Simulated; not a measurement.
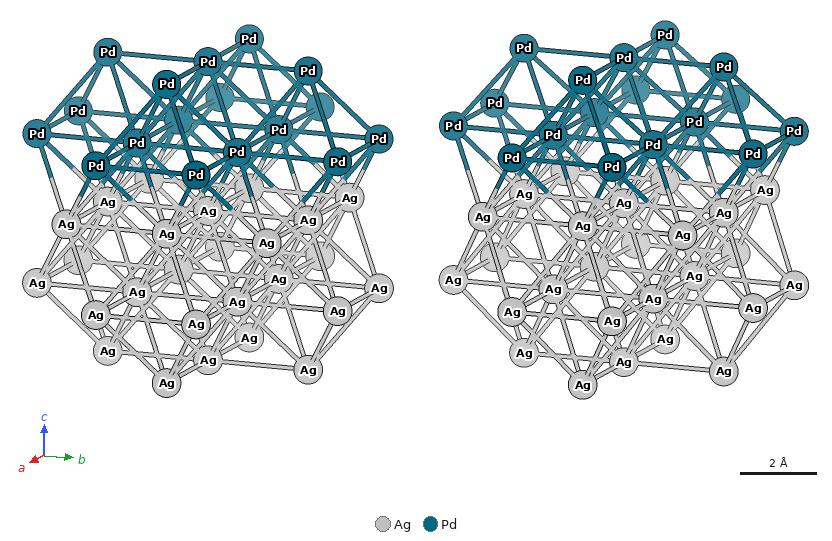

Two geometries of crystalline AgPd (set up in P4/nmm), drawn at one scale. One is the start of a relaxation, the other its converged end. A ball-and-stick model of the atoms within 5.0 Å of the atom that moves most (axes of the cell of the calculation), seen slightly off an axis.

All numbers below come from DFT PBE, scalar-relativistic, plane waves, PAW. Settings: plane-wave cutoff 420 eV; k-point mesh 12 × 12 × 4; occupations gaussian; smearing width 0.1 eV; no spin polarisation; cell and atoms relaxed; force threshold 0.01 eV/Å; at most 45 steps.

**Which geometry has the lower energy?**

The right one is the relaxed one. Case: superlattice of 4 and 4 planes along [0 0 1]. The largest moves relative to the cell, 0.18 Å, are those of Ag atoms. Largest moves by element: Ag 0.18 Å, Pd 0.17 Å. The volume changes by −0.2 %, with a = b 2.860 → 2.850 Å (−0.4 %), c 16.179 → 16.254 Å (+0.5 %). Among the contacts that change: Ag–Ag 2.860 → 2.949 Å, Pd–Pd 2.860 → 2.785 Å, Pd–Pd 2.860 → 2.850 Å, Ag–Ag 2.860 → 2.850 Å. The space group stays P4/nmm (No. 129). Over 4 accepted moves (5 points after the start) the energy falls by 17.5 meV per atom. The largest force component goes from 0.42 to 0.00057 eV/Å. The pressure goes from −0.91 to 0.00 GPa. At 1 point the geometry stayed and the basis and grid were re-selected for the new cell (energy shift of less than 0.05 meV per atom at most each time). Cost: 2.2 min on 2 threads of Intel(R) Xeon(R) Platinum 8488C (Sapphire Rapids), on a shared host, peak memory 1 GiB.
